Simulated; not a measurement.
## Energy of WSe2 along a shift of atoms along one path

System: WSe2 (Amm2, 3 atoms in the cell).
Method: DFT r2SCAN, scalar-relativistic, plane waves, PAW, no spin polarisation.

The 8 runs differ only in the geometry, by a shift of atoms along one path in a fixed cell. The shift s is measured from run 5: Se2 moves along the Cartesian direction (0.00, 1.00, 0.00), and W1 and Se3 with it in fixed proportion. The structure derives from a Materials Project entry.

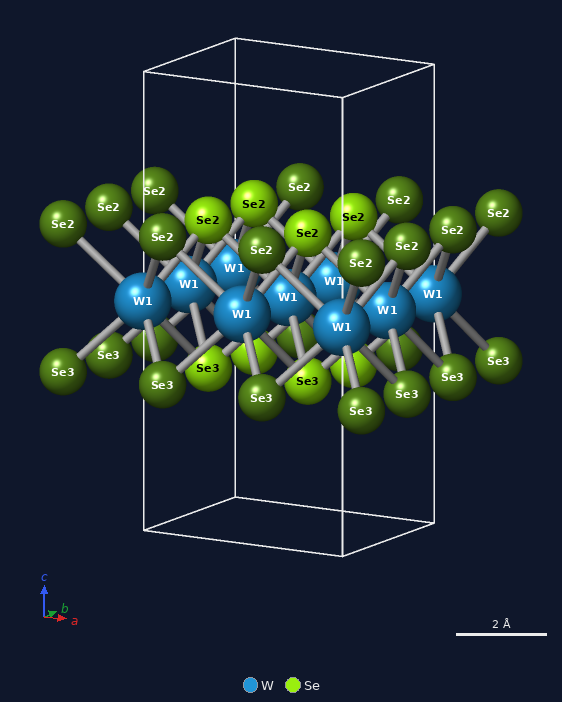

Figure 1. The structure of run 5 (ball-and-stick view of the 2 × 2 repeat of the cell, with the vacuum cut short, seen slightly off an axis; neighbours outside the cell are drawn fainter; atoms are numbered from 1 in the order of the input). An atom can appear more than once, as a periodic image.

**Input of run 5**
```yaml
crystal:
  lattice:
    - [3.3179375931, 0.0, 0.0]
    - [-1.6589687966, 2.8734182438, 0.0]
    - [0.0, 0.0, 16.65814242]
  atoms:
    - { symbol: W, position: [-0.0044848718, -0.0089697437, 0.0] }
    - { symbol: Se, position: [0.3385535967, 0.6771071934, 0.09978652] }
    - { symbol: Se, position: [0.3385535967, 0.6771071934, 0.90021348] }
basis:
  ecutwfc: 500
kpoints:
  mp_grid: { grid: [12, 12, 2] }
hamiltonian:
  xc: r2scan
scf:
  occupations: { method: gaussian, width: 0.05 }
output:
  forces: true
  stress: true
  eigenvalues: true
```

Command:
```bash
dft run input.yaml --threads 2 --pin off --max-ram 5120MiB --backend cpu --events-out ev --progress --plain --runs-dir out
```

Run 7 differs from it as follows:
```diff
-    - { symbol: W, position: [-0.0044848718, -0.0089697437, 0.0] }
-    - { symbol: Se, position: [0.3385535967, 0.6771071934, 0.09978652] }
-    - { symbol: Se, position: [0.3385535967, 0.6771071934, 0.90021348] }
+    - { symbol: W, position: [-0.0134546155, -0.026909231, 0.0] }
+    - { symbol: Se, position: [0.3489941234, 0.6979882469, 0.09978652] }
+    - { symbol: Se, position: [0.3489941234, 0.6979882469, 0.90021348] }
```

**Results, with one run withheld**

```csv
run,shift s of Se2 (Å),"free energy per atom, from the lowest run given (meV)",pressure (GPa),gap on the mesh (eV),force along the path (eV/Å)
1,−0.1500,150.76,1.03,1.56,8.056
2,−0.1200,80.31,0.49,1.60,6.033
3,−0.0900,30.12,0.13,1.62,4.004
4,−0.0600,0.18,−0.09,1.63,1.987
5,0.0000,0.00,−0.09,1.63,−1.932
6,0.0300,28.66,0.10,1.62,−3.785
7,0.0600,?,?,?,?
8,0.0750,105.07,0.59,1.59,−6.354
```

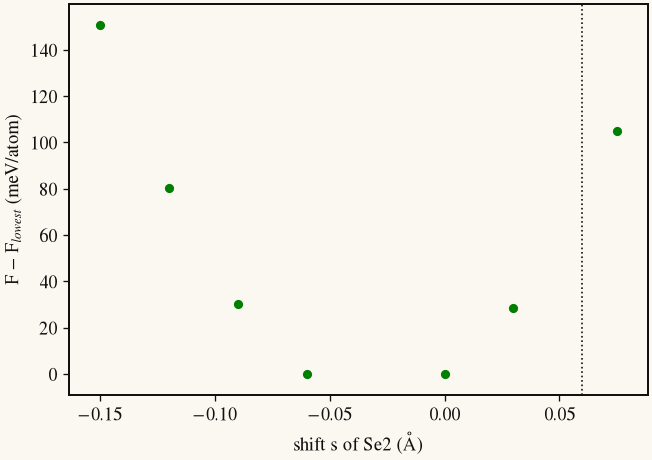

Figure 2. Free energy per atom of the runs given; the dotted line marks run 7.

Fit the runs given and predict run 7.

A cubic polynomial in the coordinate, fitted to the 7 runs given, misses them by at most 0.25 meV per atom. With x = s + 0.0450, it reads F = −6.9506 − 326.76 x + 10879 x² − 3099.2 x³ (meV per atom). At run 7 it gives 75.09 meV per atom, and the run itself gives 75.34. The slope of the fit gives a force −dF/ds of −5.566 eV/Å along the path (summed over the atoms that move), and the printed forces give −5.531 eV/Å. The fit has its minimum at s = −0.0299 Å. The gap on the mesh lies between 1.56 eV (run 1) and 1.63 eV (run 5); run 7 has 1.61 eV. These are gaps of this functional on this mesh, which can miss the band edges; they aren't the measured gap.

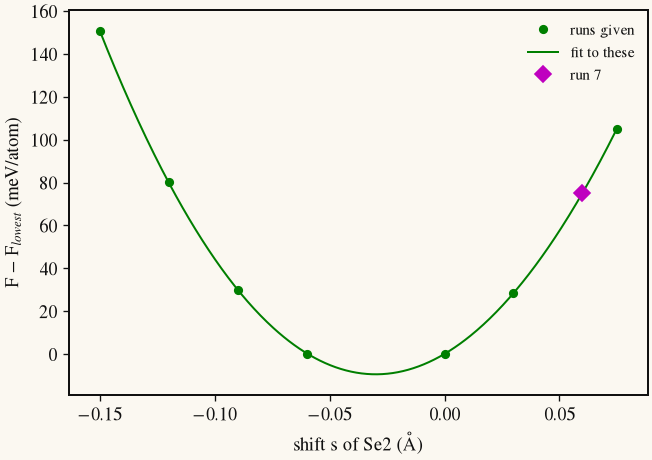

Figure 3. The fit and the withheld run.

**Output, shortened to warnings, some set-up lines, iterations and results (run 7)**
```
Basis set: ecut = 500 eV, 3973 PW (Γ), exchange–correlation on 100×100×500 points (64 copies of the dense FFT grid, shifted against one another)
Symmetry: 4 space group operations
k-points: 86 of 288 (time reversal used)
Initial density: superposition of atomic densities (neutral atoms: chi_scale 0, normalization atom), corrected by the library's trained network
[...]
SCF iter   1: F=—  HF=-21355.023250 eV  |F-HF|=—  |Δ(HF+E_count)|=         —  Δρ=3.65e-3  dr2=1.06e-2  dr2_τ=4.56e-2  ethr=1.77e-3  ⟨swp⟩=8.5  Hψ=11626  notcnv=0
SCF iter   2: F=—  HF=-21355.082461 eV  |F-HF|=—  |Δ(HF+E_count)|=   5.92e-2  Δρ=2.31e-3  dr2=3.32e-3  dr2_τ=5.14e-4  ethr=2.31e-5  ⟨swp⟩=3.0  Hψ=5965  notcnv=0  defer=86
SCF iter   3: F=—  HF=-21355.087054 eV  |F-HF|=—  |Δ(HF+E_count)|=   4.59e-3  Δρ=9.72e-4  dr2=1.41e-3  dr2_τ=1.06e-4  ethr=7.21e-6  ⟨swp⟩=2.1  Hψ=3416  notcnv=0
SCF iter   4: F=—  HF=-21355.088010 eV  |F-HF|=—  |Δ(HF+E_count)|=   9.56e-4  Δρ=3.51e-4  dr2=5.76e-4  dr2_τ=4.47e-5  ethr=3.07e-6  ⟨swp⟩=2.1  Hψ=3416  notcnv=0
SCF iter   5: F=—  HF=-21355.087962 eV  |F-HF|=—  |Δ(HF+E_count)|=   4.78e-5  Δρ=9.11e-5  dr2=2.68e-5  dr2_τ=3.14e-7  ethr=1.25e-6  ⟨swp⟩=2.0  Hψ=2736  notcnv=0
SCF iter   6: F=—  HF=-21355.087999 eV  |F-HF|=—  |Δ(HF+E_count)|=   3.69e-5  Δρ=1.75e-5  dr2=8.80e-7  dr2_τ=3.84e-8  ethr=5.83e-8  ⟨swp⟩=2.1  Hψ=3105  notcnv=0
SCF iter   7: F=-21355.088001 eV  HF=-21355.088001 eV  |F-HF|=1.96e-7  |Δ(HF+E_count)|=   2.26e-6  Δρ=4.84e-6  dr2=7.53e-8  dr2_τ=2.33e-9  ethr=2.17e-10  ⟨swp⟩=6.7  Hψ=12807  …
SCF 1 converged in 7 iterations: F = -21355.088001 eV  dr2 = 7.53e-8
SCF converged after 7 iterations
Free energy (F): -21355.088001 eV
Harris-Foulkes:  -21355.088001 eV  (|F-HF|=1.96e-7)
Internal energy: -21355.088001 eV  (E = F + TS)
E sigma→0 (E₀):  -21355.088001 eV
Fermi energy:    2.330340 eV
--- Per-component energies (eV) ---
  E_band       = -1387.374127
  E_kinetic    = 690.041872
  E_local      = -32086.084179  (includes V_loc(G=0)·N_el)
  E_nonlocal   = -1188.220495
  E_hartree    = 15682.807121
  E_xc         = -446.144111
  E_vxc        = -472.332922  (∫ρ·V_xc dr)
  E_paw        = -12443.734296  (= ΣΔE_a)
  E_vpaw       = 279.624531  (= ΣTr[D̂ρ^β])
  E_aug_tail   = -0.000468  (compensation charges beyond the density's cutoff)
  E_vtau       = 24.023458  (kinetic-family band-sum trace: ∫τ·v_τ [+ j·A + Jᵃ·Aᵃ] dr)
  E_ewald      = 8440.364044
  E_core_change = -4.117489  (= ΣΔE_core)
  E_smearing   = -0.000000  (= −TS)
  E_closure    = 0.000000  (closes the sum)
  Σ components = -21355.088001   (vs F -21355.088001, Δ=0.00e0)
--- Forces (eV/Å), atoms counted from 1 ---
  atom   1  W     -0.00000000     2.97489643     0.00000000
  atom   2  Se     0.00000000    -1.48744064     0.24271522
  atom   3  Se     0.00000000    -1.48744064    -0.24271522
  max |Σ_I F_I| component: 1.51e-5 eV/Å
--- Stress (GPa, compression-positive) ---
        1.366052       0.000000      -0.000000
        0.000000      -0.982371       0.000000
       -0.000000       0.000000       0.814137
  P = ⅓ Tr σ = 0.3993 GPa (3.993 kbar)
```

Notes: Spin–orbit coupling is left out, which matters for W.

Timing: 8 timed runs behind this (r2SCAN single point; inputs of 3 atoms) needed 33 to 38 s of wall time each (median 34 s), on 2 threads of Intel Xeon Platinum 8259CL (Skylake/Cascade Lake). The hosts were shared with other jobs. The program was a development build.
